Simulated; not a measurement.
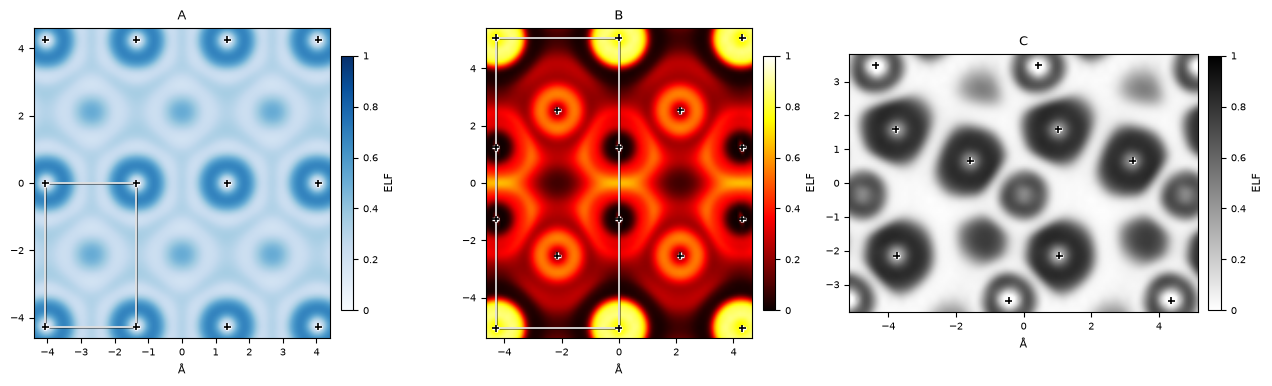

The ELF of 3 systems, each on a plane through atoms (crosses mark nuclei in the plane).

Computed with an electronic-structure code, DFT r2SCAN, scalar-relativistic, plane waves, PAW.

System 1: Ru, the (100) plane of the conventional cell. Space group P6₃/mmc; a cell that goes back to a database of computed crystals (as listed there, or changed since), not necessarily the ambient phase; computed without spin polarisation.

```
Ru
1.0
     2.70246    0.00000    0.00000
    -1.35123    2.34040    0.00000
     0.00000    0.00000    4.26584
Ru
2
Direct
  0.33333 0.66667 0.25000
  0.66667 0.33333 0.75000
```

System 2: TiO₂, the (011) plane of the conventional cell. Space group P2₁/c; a cell that goes back to a database of computed crystals (as listed there, or changed since), not necessarily the ambient phase; computed without spin polarisation.

System 3: CaGe₂Pd₂, the (100) plane of the conventional cell. Space group I4/mmm; a cell that goes back to a database of computed crystals (as listed there, or changed since), not necessarily the ambient phase.

```
Ca Ge Pd
1.0
     4.30054    0.00000    0.00000
     0.00000    4.30054    0.00000
     0.00000    0.00000   10.14085
Ca Ge Pd
2 4 4
Direct
  0.00000 0.00000 0.00000
  0.50000 0.50000 0.50000
  0.00000 0.00000 0.37611
  0.50000 0.50000 0.87611
  0.00000 0.00000 0.62389
  0.50000 0.50000 0.12389
  0.00000 0.50000 0.25000
  0.50000 0.00000 0.75000
  0.50000 0.00000 0.25000
  0.00000 0.50000 0.75000
```

**Match each panel to its system.**

Panel A is system 1, Ru: the plane holds Ru. Ru–Ru (2.70 Å): the ELF is about 0.30 at the midpoint. Panel B is system 3, CaGe₂Pd₂: the plane holds Ca, Ge and Pd. Ge–Pd (2.50 Å): the ELF is about 0.35 at the midpoint; no shared electron pair shows on this line. Panel C is system 2, TiO₂: the plane holds Ti and O. Ti–O (1.99 Å): the ELF peaks at about 0.85 in the valence shell of O, 0.6 Å from its nucleus, and is about 0.20 at the midpoint; no shared electron pair shows on this line.

Wall time of the runs: r2SCAN cell relaxation (2 atoms), 53 s on one thread of Arm Neoverse V2; r2SCAN single point (2 runs, 5 to 12 atoms), 4.7 to 5.2 min each on 2 threads of AMD EPYC (Zen 3). Launch command of the longest: `dft run input.yaml --threads 2 --pin off --max-ram 5120MiB --backend cpu --events-out ev --progress --plain --runs-dir out`. The times give a sense of scale, and aren't a controlled comparison. The hosts were shared, and the program was a development build.
